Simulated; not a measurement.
**Ti: a failed or faulty run and its cure**

System: Ti (slab, 4 atoms in the cell).
Method of run A: DFT, PBEsol, plane waves, PAW, PAW set soft_1, no spin polarisation.

The structure derives from an entry of the Crystallography Open Database. The run did not end well. Text and figures count atoms from 1; the logs count them from 0 in places.

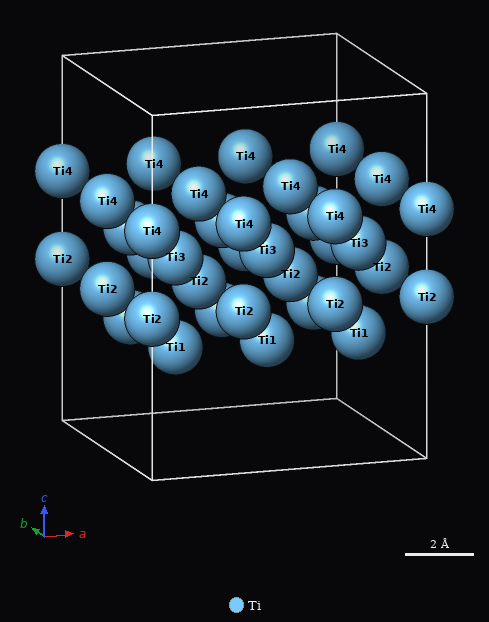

Fig. 1: The structure as given in the input (spheres-only view of the 3 × 2 repeat of the cell, with the vacuum cut short, seen slightly off an axis; atoms are numbered from 1 in the order of the input). An atom can appear more than once, as a periodic image.

## Input file, run A
```yaml
crystal:
  lattice:
    - [2.8676282151, 0.0, 0.0]
    - [0.0, 4.0554387137, 0.0]
    - [0.0, 0.0, 19.6054200203]
  atoms:
    - { symbol: Ti, position: [0.5, 0.5, 0.2040252132] }
    - { symbol: Ti, position: [0.0, 0.0, 0.2771587704] }
    - { symbol: Ti, position: [0.5, 0.5, 0.3434213386] }
    - { symbol: Ti, position: [0.0, 0.0, 0.413427512] }
basis:
  ecutwfc: 420
kpoints:
  mp_grid: { grid: [9, 7, 1] }
hamiltonian:
  xc: pbesol
  pseudopotentials: { kind: paw, paw: { folder: soft_1 } }
scf:
  occupations: { method: gaussian, width: 0.1 }
  max_iter: 3
output:
  forces: true
  eigenvalues: true
efield:
  axis: 3
  dipole_correction: true
  ramp_width: 0.04
```

Launched with:
```bash
dft run input.yaml --threads 1 --pin off --max-ram 3072MiB --backend cpu --events-out ev --progress --plain --runs-dir out
```

Hardware: 1 thread of Arm Neoverse V2, 24 GiB of memory available, shared host.

## Output, shortened to warnings, some set-up lines, iterations and results (run A)
```
Warning: [file] the record states the generating functional pbe (its physics header spells it `PBE`), which answers neither for hamiltonian.xc's functional nor for the pbesol family's — results may be inconsistent (PPs are generated against a specific XC)
WARN: efield: at this solve's end the planar-averaged density reaches 2.26e-5 e/Å³ inside the ramp window [0.7377, 0.8797] (bound 1e-5 e/Å³); by the running means of the window's planes the mean density over a ramp is at most 1.86e-5 e/Å³, which is held to the bound (the quickstart, § The vacuum guard, A window that rings); the window's nearer edge stands 6.36 Å from this solve's nearest atom …
Error: did not converge after 3 iterations: dr2 = 3.43e-1 (threshold 1.00e-7), under the density mixer `msr1`, which `scf.mixing.algorithm: auto` chose by the deck's other keys (type `scf.mixing.algorithm: msr1` to keep it); raise `scf.max_iter`, which need not help a stalled SCF, or adjust the mixing (`scf.mixing`) or, under a smearing, its width (`scf.occupations.width`, in either direction: …
Basis set: ecut = 420 eV, 4481 PW (Γ), exchange–correlation on 40×60×270 points (8 copies of the dense FFT grid, shifted against one another)
Symmetry: 4 space group operations
k-points: 20 of 63
Initial density: superposition of atomic densities (neutral atoms: chi_scale 0, normalization atom)
[...]
SCF iter   1: F=—  HF=-9897.983619 eV  |F-HF|=—  |Δ(HF+E_count)|=         —  Δρ=6.00e-2  dr2=5.26e1  ethr=3.10e-3  p=0.000 e·Å  D=6.20e-7 V/Å  ΔV_dip=-0.00 eV  …
SCF iter   2: F=—  HF=-9896.026043 eV  |F-HF|=—  |Δ(HF+E_count)|=    1.96e0  Δρ=5.95e-2  dr2=5.91e1  ethr=3.10e-3  p=0.027 e·Å  D=2.15e-2 V/Å  ΔV_dip=-0.42 eV  …
SCF iter   3: F=—  HF=-9892.365977 eV  |F-HF|=—  |Δ(HF+E_count)|=    3.66e0  Δρ=1.30e-2  dr2=3.43e-1  ethr=3.10e-3  p=0.011 e·Å  D=8.55e-3 V/Å  ΔV_dip=-0.17 eV  …
WARN: efield: at this solve's end the planar-averaged density reaches 2.26e-5 e/Å³ inside the ramp window [0.7377, 0.8797] (bound 1e-5 e/Å³); by the running means of the window's planes the mean density over a ramp is at most 1.86e-5 e/Å³, which is held to the bound (the quickstart, § The vacuum …
[...]
```

**What should be changed in this input?**

This input holds a deliberate fault: too few SCF iterations. The cap is below what the field needs. The run did not converge: “did not converge after 3 iterations: dr2 = 3.43e-1 (threshold 1.00e-7), under the density mixer `msr1`, which `scf.mixing.algorithm: auto` chose by the deck's other keys (type `scf.mixing.algorithm: msr1` to keep it) …” Its last values aren't those of a finished run. The program warns: the PAW datasets were made with another functional; the density in the vacuum is higher than it should be, so vacuum levels may be off.

A run of the same system that converges differs from this input as follows (lines with − go, lines with + come):
```diff
-  max_iter: 3
```

## Output, shortened to warnings, some set-up lines, iterations and results (run B)
```
Warning: [file] the record states the generating functional pbe (its physics header spells it `PBE`), which answers neither for hamiltonian.xc's functional nor for the pbesol family's — results may be inconsistent (PPs are generated against a specific XC)
Basis set: ecut = 420 eV, 4481 PW (Γ), exchange–correlation on 40×60×270 points (8 copies of the dense FFT grid, shifted against one another)
Symmetry: 4 space group operations
k-points: 20 of 63
Initial density: superposition of atomic densities (neutral atoms: chi_scale 0, normalization atom)
[...]
SCF iter   1: F=—  HF=-9897.985812 eV  |F-HF|=—  |Δ(HF+E_count)|=         —  Δρ=6.00e-2  dr2=5.27e1  ethr=3.10e-3  p=0.000 e·Å  D=6.20e-7 V/Å  ΔV_dip=-0.00 eV  …
SCF iter   2: F=—  HF=-9896.051684 eV  |F-HF|=—  |Δ(HF+E_count)|=    1.93e0  Δρ=5.98e-2  dr2=5.90e1  ethr=3.10e-3  p=0.027 e·Å  D=2.12e-2 V/Å  ΔV_dip=-0.42 eV  …
SCF iter   3: F=—  HF=-9892.364974 eV  |F-HF|=—  |Δ(HF+E_count)|=    3.69e0  Δρ=1.30e-2  dr2=3.49e-1  ethr=3.10e-3  p=0.011 e·Å  D=8.78e-3 V/Å  ΔV_dip=-0.17 eV  …
SCF iter   4: F=—  HF=-9892.351116 eV  |F-HF|=—  |Δ(HF+E_count)|=   1.39e-2  Δρ=4.94e-3  dr2=1.89e-1  ethr=7.27e-4  p=0.001 e·Å  D=7.15e-4 V/Å  ΔV_dip=-0.01 eV  …
SCF iter   5: F=—  HF=-9892.334847 eV  |F-HF|=—  |Δ(HF+E_count)|=   1.63e-2  Δρ=1.83e-3  dr2=5.88e-3  ethr=3.94e-4  p=-0.000 e·Å  D=-5.16e-5 V/Å  ΔV_dip=0.00 eV  …
SCF iter   6: F=—  HF=-9892.336909 eV  |F-HF|=—  |Δ(HF+E_count)|=   2.06e-3  Δρ=6.75e-4  dr2=1.57e-3  ethr=1.23e-5  p=-0.001 e·Å  D=-5.43e-4 V/Å  ΔV_dip=0.01 eV  …
SCF iter   7: F=—  HF=-9892.337238 eV  |F-HF|=—  |Δ(HF+E_count)|=   3.29e-4  Δρ=2.02e-4  dr2=1.51e-4  ethr=3.28e-6  p=-0.001 e·Å  D=-4.79e-4 V/Å  ΔV_dip=0.01 eV  …
SCF iter   8: F=—  HF=-9892.337290 eV  |F-HF|=—  |Δ(HF+E_count)|=   5.19e-5  Δρ=8.60e-5  dr2=4.52e-5  ethr=3.16e-7  p=-0.001 e·Å  D=-5.71e-4 V/Å  ΔV_dip=0.01 eV  …
SCF iter   9: F=—  HF=-9892.337331 eV  |F-HF|=—  |Δ(HF+E_count)|=   4.08e-5  Δρ=2.92e-5  dr2=4.19e-6  ethr=9.42e-8  p=-0.001 e·Å  D=-6.08e-4 V/Å  ΔV_dip=0.01 eV  …
SCF iter  10: F=—  HF=-9892.337332 eV  |F-HF|=—  |Δ(HF+E_count)|=   8.59e-7  Δρ=1.14e-5  dr2=9.92e-7  ethr=8.74e-9  p=-0.001 e·Å  D=-6.03e-4 V/Å  ΔV_dip=0.01 eV  …
SCF iter  11: F=—  HF=-9892.337332 eV  |F-HF|=—  |Δ(HF+E_count)|=   7.79e-8  Δρ=5.66e-6  dr2=1.09e-7  ethr=2.07e-9  p=-0.001 e·Å  D=-5.80e-4 V/Å  ΔV_dip=0.01 eV  …
SCF iter  12: F=-9892.337332 eV  HF=-9892.337332 eV  |F-HF|=1.22e-9  |Δ(HF+E_count)|=   3.35e-8  Δρ=1.96e-6  dr2=9.82e-9  ethr=2.08e-10  p=-0.001 e·Å  D=-5.71e-4 V/Å  …
SCF 1 converged in 12 iterations: F = -9892.337332 eV  dr2 = 9.82e-9
SCF converged after 12 iterations
Free energy (F): -9892.337332 eV
Harris-Foulkes:  -9892.337332 eV  (|F-HF|=1.22e-9)
Internal energy: -9892.302109 eV  (E = F + TS)
E sigma→0 (E₀):  -9892.319720 eV
Entropy (-TS):   -0.035223 eV (-8.806 meV/atom)
Fermi energy:    1.725254 eV
Dipole field:    D = -0.000569 V/Å  (p = -0.000717 e·Å, saw-weighted, corrected)
Work function:   Φ+ = 3.4035 eV   Φ− = 3.3923 eV
Levels:          The Fermi level and band energies are counted from a zero that moves with the ramp; work functions are not
--- Per-component energies (eV) ---
  E_band       = -1178.913770
  E_kinetic    = 1124.262772
  E_local      = -34230.177537  (includes V_loc(G=0)·N_el)
  E_nonlocal   = 249.789803
  E_hartree    = 16474.842606
  E_xc         = -457.534755
  E_vxc        = -575.308608  (∫ρ·V_xc dr)
  E_paw        = -4070.597874  (= ΣΔE_a)
  E_vpaw       = -697.158498  (= ΣTr[D̂ρ^β])
  E_aug_tail   = -0.000311  (compensation charges beyond the density's cutoff)
  E_efield     = 0.000000  (sawtooth field / dipole correction)
  E_vefield    = 0.000419  (∫n·V_field dr)
  E_ewald      = 11016.555649
  E_core_change = 0.557538  (= ΣΔE_core)
  E_smearing   = -0.035223  (= −TS)
  E_closure    = 0.000000  (closes the sum)
  Σ components = -9892.337332   (vs F -9892.337332, Δ=0.00e0)
--- Forces (eV/Å), atoms counted from 1 ---
  atom   1  Ti     0.00000000     0.00000000     0.34337198
  atom   2  Ti     0.00000000     0.00000000    -0.35561613
  atom   3  Ti     0.00000000     0.00000000     0.02311218
  atom   4  Ti     0.00000000     0.00000000    -0.01084346
  max |Σ_I F_I| component: 2.46e-5 eV/Å
```

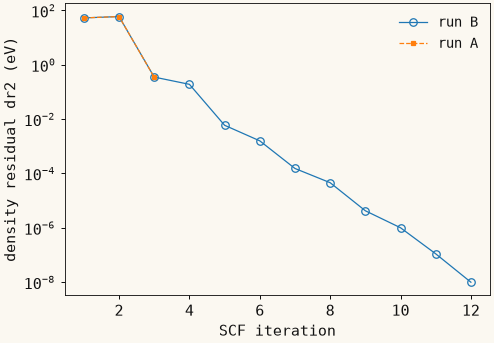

Fig. 2: Convergence of the two runs: density residual dr2 against the SCF iteration. Run B takes 12 iterations in all, and run A stops after 3.

## The two runs side by side

| quantity | run A | run B |
| --- | --- | --- |
| outcome | not converged | converged |
| free energy per atom (eV) | – | −2473.0843 |
| gap on the mesh (eV) | – | 0.00 |
| work function (eV) | – | 3.40 |
| largest force (eV/Å) | – | 0.356 |
| SCF iterations | – | 12 |
| irreducible k-points | – | 20 |
| plane waves at Γ | – | 4481 |
| wall time (shared host) | 16 s | 15 s |

Notes on run B: The program warns: the PAW datasets were made with another functional.
